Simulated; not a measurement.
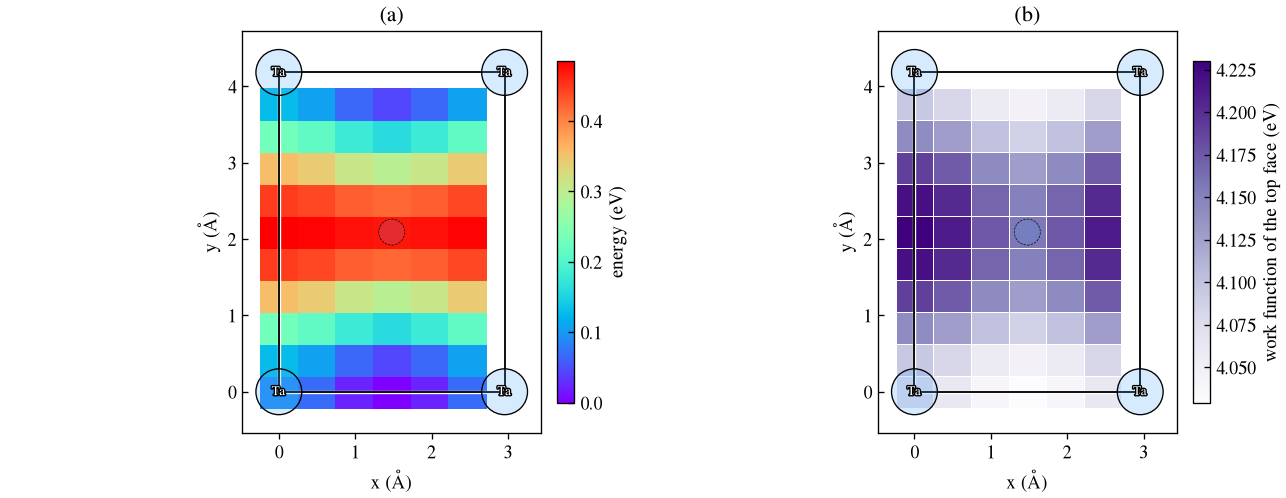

Cu on a Ta(110) slab cut from the Fm-3m phase, its upper half relaxed before the scan (16 atoms of substrate and one adsorbate in a 2 × 2 cell). Cu is moved over the surface cell at a fixed height above a rigid substrate; the origin of the map has the adsorbate above Ta13; the height is held at 2.80 Å. Places are given modulo a cell vector. The map is drawn in real space over the plane of the surface. Grid: 6 × 10 points; 24 points were computed and 36 follow by symmetry. Places are given in fractions of the 1 × 1 surface cell. Energies are in eV, from the lowest grid point. The runs have no spin polarisation, so an open-shell adsorbate far from the surface lies too high. At a fixed height the lowest place need not be the adsorption site. All numbers below come from an electronic-structure code, DFT PBE+D3(BJ), scalar-relativistic, plane waves, PAW. Settings: cutoff 420 eV, k-mesh 5×4×1, gaussian smearing 0.1 eV, no spin polarisation.

Panel (a) is the energy and panel (b) the computed work function of the top face on the same grid.

The picture shows one coloured cell a grid point, labelled circles for the atoms of the top layer and small ones for the second layer, the outline of one cell of the plane.

Question: How does the work function of the top face vary over the map, and what is it at the lowest grid point?

Answer: It runs from 4.03 eV at a bridge site between two Ta atoms, (3/6, 0/10) of the cell vectors to 4.23 eV at the trough between two rows of top atoms, (0/6, 5/10) of the cell vectors. At the lowest grid point, a bridge site between two Ta atoms, (3/6, 0/10) of the cell vectors, it is 4.03 eV.

PAW datasets: the set soft_1.

The run behind this (17 atoms in its input) needed 36 min (wall time) on 4 threads of Intel Xeon 6975P-C (Granite Rapids). The command was `dft run input.yaml --threads 4 --pin off --max-ram 12288MiB --backend cpu --events-out ev --progress --plain --runs-dir out`. The host was shared, so the time is rough. The program was a development build.
